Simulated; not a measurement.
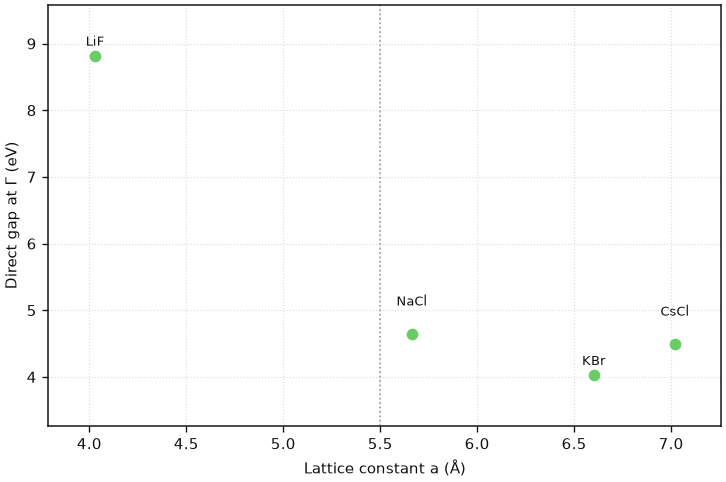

Direct gap at Γ, for five rocksalt crystals against the lattice constant, each in its database cell. All by LAPW with LDA, without spin-orbit coupling, no moments; potentials: all-electron LAPW.

| compound | a (Å) | k mesh | Γ (eV) |
| --- | --- | --- | --- |
| LiF | 4.028 | 10×10×10 | 8.82 |
| NaCl | 5.663 | 8×8×8 | 4.65 |
| KBr | 6.600 | 7×7×7 | 4.03 |
| CsCl | 7.020 | 8×8×8 | 4.49 |

> LiBr (a = 5.501 Å, dotted line) is left out. Estimate its value at Γ.

A straight line through the other values at Γ gives 6.00 eV. The run gives 4.64 eV at Γ, so the line misses by 1.36 eV: a straight line in the lattice constant doesn't capture this level.

> Does the value at Γ follow the lattice constant?

Loosely: it tends to fall by about 1.5 eV per Å (correlation −0.87). That rests on LiF alone: without it the correlation is −0.58. More than one element changes from compound to compound, so size isn't the only cause. The lowest value is 4.03 eV (KBr) and the highest 8.82 eV (LiF).

LDA, GGA and most meta-GGA functionals understate gaps. Spin-orbit coupling is left out, which matters for Cs and Br. The usual form of CsCl is CsCl-type.

Time and hardware: 5 timed runs behind this (inputs of 2 atoms) took 1.3 to 8.5 s of wall time each (median 4.5 s), on one thread of various AMD EPYC and Arm Neoverse processors (where recorded). Of these: LDA band structure, 4 s; LDA single point, 8 s. Each time covers all that its run computed. Some hosts were shared with other jobs. The program was a development build.
